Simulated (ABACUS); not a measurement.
## Geometry relaxation, with input and output: AgRh (part 1 of 3)

- system: AgRh (P-6m2, 2 atoms in the cell)
- method: Kohn-Sham DFT of a periodic cell, PBE, PseudoDojo NC SR 0.4.1 PBE standard, no spin polarisation (ABACUS 3.10.1)

The structure derives from a Materials Project entry. It belongs to a series of runs on one base structure; here: pressure_kbar = 0.

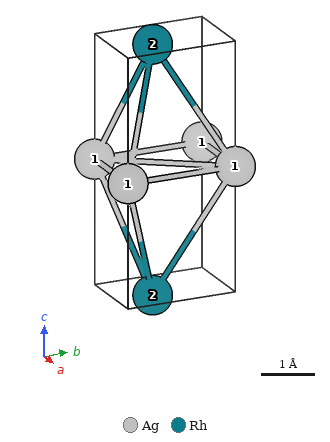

Figure 1. The input geometry (ball-and-stick view of the cell of the calculation, seen slightly off an axis; atoms are numbered from 1 in the order of the input). An atom can appear more than once, as a periodic image.

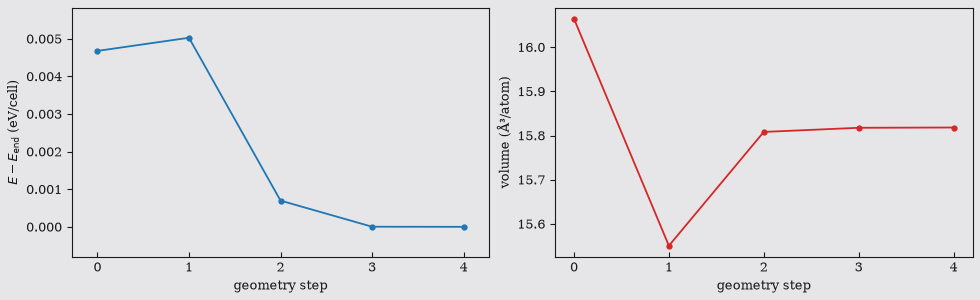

Figure 2. Progress of the relaxation, step by step (steps are counted from 0).

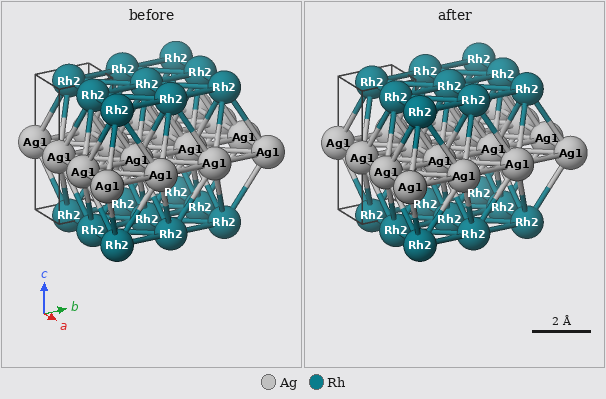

Figure 3. Before (left) and after (right) the relaxation, at one scale (ball-and-stick view of the cell of the calculation, repeated 3 × 3 × 1, seen slightly off an axis). After 4 geometry steps the energy has fallen by 4.7 meV per cell of the calculation. All forces vanish by symmetry, so only the cell relaxes. Pressure: −2.15 GPa at the start and 0.03 GPa at the end. The atoms keep their places relative to the cell (all moves are under 0.005 Å). The volume changes by −1.5 %, with a = b 2.778 → 2.774 Å (−0.1 %), c 4.809 → 4.747 Å (−1.3 %). Among the contacts that change: Ag1–Rh2 2.890 → 2.863 Å. The space group stays P-6m2 (No. 187). (Atoms are counted from 1 in the order of the input.)

These pictures come from the run below.

Input:
```python
"""ABACUS run from a structure file: ASE reads it, the script writes STRU, KPT and INPUT."""
import re
import subprocess
import spglib
from ase import Atoms
from ase.io import read
from ase.units import Bohr

atoms = read("AgRh.cif")
cell, frac, numbers = spglib.standardize_cell((atoms.cell[:], atoms.get_scaled_positions(), atoms.numbers), to_primitive=True, symprec=1e-4)
atoms = Atoms(numbers=numbers, cell=cell, scaled_positions=frac, pbc=True)  # the primitive cell
atoms = atoms[(-atoms.numbers).argsort(kind="stable")]  # ABACUS lists atoms element by element
pseudo = {'Ag': 'Ag.upf', 'Rh': 'Rh.upf'}
orbital = {}
magmoms = None
kmesh = [8, 8, 4]
params = {
    'suffix': 'AgRh',
    'calculation': 'cell-relax',
    'basis_type': 'pw',
    'pseudo_dir': './',
    'symmetry': 1,
    'dft_functional': 'pbe',
    'ecutwfc': 89,
    'pseudo_rcut': 7,
    'nspin': 1,
    'nbands': 22,
    'ks_solver': 'dav',
    'smearing_method': 'fd',
    'smearing_sigma': 0.00367493,
    'scf_thr': 1e-08,
    'scf_nmax': 100,
    'mixing_type': 'broyden',
    'mixing_beta': 0.7,
    'cal_force': 1,
    'cal_stress': 1,
    'relax_nmax': 60,
    'force_thr_ev': 0.005,
    'relax_method': 'cg',
    'out_stru': 1,
    'stress_thr': 0.5,
    'kpar': 4,
}

symbols = atoms.get_chemical_symbols()
elements = list(dict.fromkeys(symbols))
lines = ["ATOMIC_SPECIES"] + [f"{e} {atoms.get_masses()[symbols.index(e)]:.4f} {pseudo[e]}" for e in elements]
if orbital:
    lines += ["", "NUMERICAL_ORBITAL"] + [orbital[e] for e in elements]
lines += ["", "LATTICE_CONSTANT", f"{1 / Bohr:.10f}", "", "LATTICE_VECTORS"]
lines += [" ".join(f"{x:.10f}" for x in v) for v in atoms.cell]
lines += ["", "ATOMIC_POSITIONS", "Direct"]
for e in elements:
    lines += ["", e, "0.0", str(symbols.count(e))]
    for i, p in enumerate(atoms.get_scaled_positions(wrap=False)):
        if symbols[i] == e:
            mag = "" if magmoms is None else " mag " + " ".join(str(x) for x in (magmoms[i] if isinstance(magmoms[i], list) else [magmoms[i]]))
            lines.append(" ".join(f"{x:.10f}" for x in p) + " 1 1 1" + mag)
open("STRU", "w").write("\n".join(lines) + "\n")
open("KPT", "w").write("K_POINTS\n0\nGamma\n%d %d %d 0 0 0\n" % tuple(kmesh))
open("INPUT", "w").write("INPUT_PARAMETERS\n" + "".join(f"{k:<20s}{v}\n" for k, v in params.items()))

done = subprocess.run(['mpirun', '-np', '4', 'abacus'])
if done.returncode:
    raise SystemExit(done.returncode)
log = open("OUT.AgRh/running_cell-relax.log").read()
print("final energy (eV):", re.findall(r"FINAL_ETOT_IS (\S+)", log))
```

File AgRh.cif:
```
data_AgRh
_cell_length_a 2.77758820
_cell_length_b 2.77758820
_cell_length_c 4.80860200
_cell_angle_alpha 90.00000000
_cell_angle_beta 90.00000000
_cell_angle_gamma 120.00000000
_space_group_name_H-M_alt 'P-6m2'
_space_group_name_Hall 'P -6 2'
_space_group_IT_number 187
loop_
_space_group_symop_operation_xyz
'x,y,z'
'-x+y,-x,-z'
'-y,x-y,z'
'x,y,-z'
'-x+y,-x,z'
'-y,x-y,-z'
'-y,-x,-z'
'x,x-y,z'
'-x+y,y,-z'
'-y,-x,z'
'x,x-y,-z'
'-x+y,y,z'
loop_
_atom_site_label
_atom_site_type_symbol
_atom_site_symmetry_multiplicity
_atom_site_Wyckoff_symbol
_atom_site_fract_x
_atom_site_fract_y
_atom_site_fract_z
_atom_site_occupancy
Ag1 Ag 1 b 0.0000000000 0.0000000000 0.5000000000 1
Rh1 Rh 1 e 0.6666666667 0.3333333333 0.0000000000 1
```

File INPUT:
```
INPUT_PARAMETERS
suffix              AgRh
calculation         cell-relax
basis_type          pw
pseudo_dir          ./
symmetry            1
dft_functional      pbe
ecutwfc             89
pseudo_rcut         7
nspin               1
nbands              22
ks_solver           dav
smearing_method     fd
smearing_sigma      0.00367493
scf_thr             1e-08
scf_nmax            100
mixing_type         broyden
mixing_beta         0.7
cal_force           1
cal_stress          1
relax_nmax          60
force_thr_ev        0.005
relax_method        cg
out_stru            1
stress_thr          0.5
kpar                4
```

File STRU:
```
ATOMIC_SPECIES
Ag 107.8682 Ag.upf
Rh 102.9055 Rh.upf

LATTICE_CONSTANT
1.8897261258

LATTICE_VECTORS
2.7775882000 0.0000000000 0.0000000000
-1.3887941000 2.4054619425 0.0000000000
0.0000000000 0.0000000000 4.8086020000

ATOMIC_POSITIONS
Direct

Ag
0.0
1
0.0000000000 0.0000000000 0.5000000000 1 1 1

Rh
0.0
1
0.6666666667 0.3333333333 0.0000000000 1 1 1
```

File KPT:
```
K_POINTS
0
Gamma
8 8 4 0 0 0
```

Launched with:
```bash
OMP_NUM_THREADS=1 python run_abacus.py > log
```

What the program printed:
```
ABACUS v3.10.1

               Atomic-orbital Based Ab-initio Computation at UStc

 ------------------------------------------------------------------------------------

 READING GENERAL INFORMATION
                           global_out_dir = OUT.AgRh/
                           global_in_card = INPUT
                               pseudo_dir = ./
                              orbital_dir =
                                    DSIZE = 4
                                    GSIZE = 1

 READING UNITCELL INFORMATION
                                    ntype = 2
                  lattice constant (Bohr) = 1.88973
              lattice constant (Angstrom) = 1

 READING ATOM TYPE 1
                               atom label = Ag
                      L=0, number of zeta = 1
                      L=1, number of zeta = 1
                      L=2, number of zeta = 1
             number of atom for this type = 1

 READING ATOM TYPE 2
                               atom label = Rh
                      L=0, number of zeta = 1
                      L=1, number of zeta = 1
                      L=2, number of zeta = 1
             number of atom for this type = 1

                        TOTAL ATOM NUMBER = 2
DIRECT COORDINATES
    atom                   x                   y                   z     mag                  vx                  vy                  vz
taud_Ag1            0.0000000000        0.0000000000        0.5000000000  0.0000        0.0000000000        0.0000000000        0.0000000000
taud_Rh1            0.6666666667        0.3333333333        0.0000000000  0.0000        0.0000000000        0.0000000000        0.0000000000

                          Volume (Bohr^3) = 216.811
                             Volume (A^3) = 32.1281

 Lattice vectors: (Cartesian coordinate: in unit of a_0)
             +2.77759                  +0                  +0
             -1.38879            +2.40546                  +0
                   +0                  +0             +4.8086
 Reciprocal vectors: (Cartesian coordinate: in unit of 2 pi/a_0)
            +0.360025            +0.20786                  -0
                   -0           +0.415721                  -0
                   +0                  -0           +0.207961
 The esolver type has been set to : ksdft_pw

                PAO radial cut off (Bohr) = 7

 Read in pseudopotential file is Ag.upf
                     pseudopotential type = NC
          exchange-correlation functional = PBE
                 nonlocal core correction = 1
                        valence electrons = 19
                                     lmax = 2
                           number of zeta = 4
                     number of projectors = 6
                           L of projector = 0
                           L of projector = 0
                           L of projector = 1
                           L of projector = 1
                           L of projector = 2
                           L of projector = 2
                PAO radial cut off (Bohr) = 7

 Read in pseudopotential file is Rh.upf
                     pseudopotential type = NC
          exchange-correlation functional = PBE
                 nonlocal core correction = 1
                        valence electrons = 17
                                     lmax = 2
                           number of zeta = 4
                     number of projectors = 6
                           L of projector = 0
                           L of projector = 0
                           L of projector = 1
                           L of projector = 1
                           L of projector = 2
                           L of projector = 2
     initial pseudo atomic orbital number = 20

 SETUP THE ELECTRONS NUMBER
            electron number of element Ag = 19
      total electron number of element Ag = 19
            electron number of element Rh = 17
      total electron number of element Rh = 17
            AUTOSET number of electrons:  = 36
                           occupied bands = 18
                                   NBANDS = 22
                                   NLOCAL = 18

%%%%%%%%%%%%%%%%%%%%%%%%%%%%%%%%%%%%%%%%%%%%%%%%%%%%%%%%%%%%%%%%%%%%%%%%%%%%%%%%%%%%%%%%%%%%%%%%%%%%%%%%%%
 Warning: the number of valence electrons in pseudopotential > 11 for Ag: [Kr] 4d10 5s1
 Warning: the number of valence electrons in pseudopotential > 9 for Rh: [Kr] 4d8 5s1
 Pseudopotentials with additional electrons can yield (more) accurate outcomes, but may be less efficient.
 If you're confident that your chosen pseudopotential is appropriate, you can safely ignore this warning.
%%%%%%%%%%%%%%%%%%%%%%%%%%%%%%%%%%%%%%%%%%%%%%%%%%%%%%%%%%%%%%%%%%%%%%%%%%%%%%%%%%%%%%%%%%%%%%%%%%%%%%%%%%

 SETUP THE PLANE WAVE BASIS
 energy cutoff for charge/potential (unit:Ry) = 356
            fft grid for charge/potential = [ 32, 32, 60 ]
                        fft grid division = [ 1, 1, 1 ]
        big fft grid for charge/potential = [ 32, 32, 60 ]
                                     nbxx = 61440
                                     nrxx = 61440

 SETUP PLANE WAVES FOR CHARGE/POTENTIAL
                    number of plane waves = 24595
                         number of sticks = 673

 PARALLEL PW FOR CHARGE/POTENTIAL
     PROC   COLUMNS(POT)             PW
        1            673          24595
 --------------- sum -------------------
        1            673          24595
                            number of |g| = 1220
                                  max |g| = 32.1954
                                  min |g| = 0

----------- Double Check Mixing Parameters Begin ------------
mixing_type: broyden
mixing_beta: 0.7
mixing_gg0: 1
mixing_gg0_min: 0.1
mixing_ndim: 8
----------- Double Check Mixing Parameters End ------------

 LATTICE VECTORS: (CARTESIAN COORDINATE: IN UNIT OF A0)
             +2.77759                  +0                  +0
             -1.38879            +2.40546                  +0
                   +0                  +0             +4.8086
                       right hand lattice = 1
                                   NORM_A = 2.77759
                                   NORM_B = 2.77759
                                   NORM_C = 4.8086
                           ALPHA (DEGREE) = 90
                           BETA  (DEGREE) = 90
                           GAMMA (DEGREE) = 120

 The lattice vectors have been changed (STRU_SIMPLE.cif)

(for optimal symmetric configuration:)
                             BRAVAIS TYPE = 4
                     BRAVAIS LATTICE NAME = 04. Hexagonal cell
                                    ibrav = 4
                                    IBRAV = 4
                                  BRAVAIS = HEXAGONAL CELL
                       LATTICE CONSTANT A = 2.77759
                                C/A RATIO = 1.73121
Original cell was already a primitive cell.
                        ROTATION MATRICES = 24
              PURE POINT GROUP OPERATIONS = 12
                   SPACE GROUP OPERATIONS = 12
                                       C2 = 3
                                       C3 = 2
                                       C4 = 0
                                       C6 = 0
                                       S1 = 4
                                       S3 = 2
                                       S4 = 0
                                       S6 = 0
                              POINT GROUP = D_3h
                                       C2 = 3
                                       C3 = 2
                                       C4 = 0
                                       C6 = 0
                                       S1 = 4
                                       S3 = 2
                                       S4 = 0
                                       S6 = 0
               POINT GROUP IN SPACE GROUP = D_3h

 SETUP K-POINTS
                                    nspin = 1
                   Input type of k points = Monkhorst-Pack(Gamma)
                                   nkstot = 256
                       right hand lattice = 1
(for reciprocal lattice: )
                             BRAVAIS TYPE = 4
                     BRAVAIS LATTICE NAME = 04. Hexagonal cell
                                    ibrav = 4
                       right hand lattice = 1
(for k-lattice: )
                             BRAVAIS TYPE = 4
                     BRAVAIS LATTICE NAME = 04. Hexagonal cell
                                    ibrav = 4
                       right hand lattice = 1
                        ROTATION MATRICES = 24
                               nkstot_ibz = 30
K-POINTS REDUCTION ACCORDING TO SYMMETRY
     IBZ    DIRECT_X    DIRECT_Y    DIRECT_Z  WEIGHT  ibz2bz
       1  0.00000000  0.00000000  0.00000000  0.0039       0
       2 -0.12500000  0.12500000  0.00000000  0.0234       1
       3 -0.25000000  0.25000000  0.00000000  0.0234       2
       4 -0.37500000  0.37500000  0.00000000  0.0234       3
       5  0.50000000  0.50000000  0.00000000  0.0117       4
       6 -0.12500000  0.25000000  0.00000000  0.0234       9
       7 -0.25000000  0.37500000  0.00000000  0.0469      10
       8  0.50000000  0.37500000  0.00000000  0.0469      11
       9  0.50000000  0.25000000  0.00000000  0.0234      18
      10  0.37500000  0.37500000  0.00000000  0.0234      19
      11  0.00000000  0.00000000  0.25000000  0.0078      64
      12 -0.12500000  0.12500000  0.25000000  0.0469      65
      13 -0.25000000  0.25000000  0.25000000  0.0469      66
      14 -0.37500000  0.37500000  0.25000000  0.0469      67
      15  0.50000000  0.50000000  0.25000000  0.0234      68
      16 -0.12500000  0.25000000  0.25000000  0.0469      73
      17 -0.25000000  0.37500000  0.25000000  0.0938      74
      18  0.50000000  0.37500000  0.25000000  0.0938      75
      19  0.50000000  0.25000000  0.25000000  0.0469      82
      20  0.37500000  0.37500000  0.25000000  0.0469      83
      21  0.00000000  0.00000000  0.50000000  0.0039     128
      22 -0.12500000  0.12500000  0.50000000  0.0234     129
      23 -0.25000000  0.25000000  0.50000000  0.0234     130
      24 -0.37500000  0.37500000  0.50000000  0.0234     131
      25  0.50000000  0.50000000  0.50000000  0.0117     132
      26 -0.12500000  0.25000000  0.50000000  0.0234     137
      27 -0.25000000  0.37500000  0.50000000  0.0469     138
      28  0.50000000  0.37500000  0.50000000  0.0469     139
      29  0.50000000  0.25000000  0.50000000  0.0234     146
      30  0.37500000  0.37500000  0.50000000  0.0234     147

                               nkstot now = 30
[... K-POINTS DIRECT COORDINATES: 30 rows ...]

           k-point number in this process = 8
       minimum distributed K point number = 7
[... stars of the k points ...]
```
